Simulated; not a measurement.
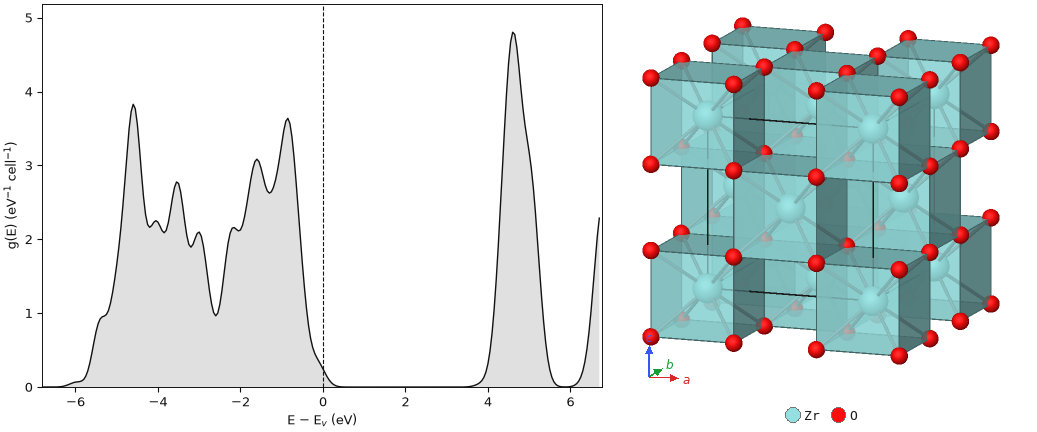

Density of states of ZrO2, space group Fm-3m (No. 225), 3 atoms in the cell, beside the structure. Method: DFT, r2SCAN, plane waves, PAW, no spin polarisation, 6×6×6 k mesh, 500 eV cutoff. Energies are counted from the top of the valence band. The curve is built from the levels of the k mesh with Gaussians 0.4 eV wide, which also blur the band edges.

There is a gap; over the k points computed it is 3.89 eV (indirect; the smallest direct gap is 4.29 eV). The upper group of valence states starts about 6.0 eV under the valence-band top, with a gap beneath it; it holds about 12 electrons a cell.

The r2SCAN single point behind this (3 atoms in its input) took 1.3 s of wall time on 4 threads of Arm Neoverse N1, with a peak memory of 0.37 GiB. The host was shared, and the program was a development build.
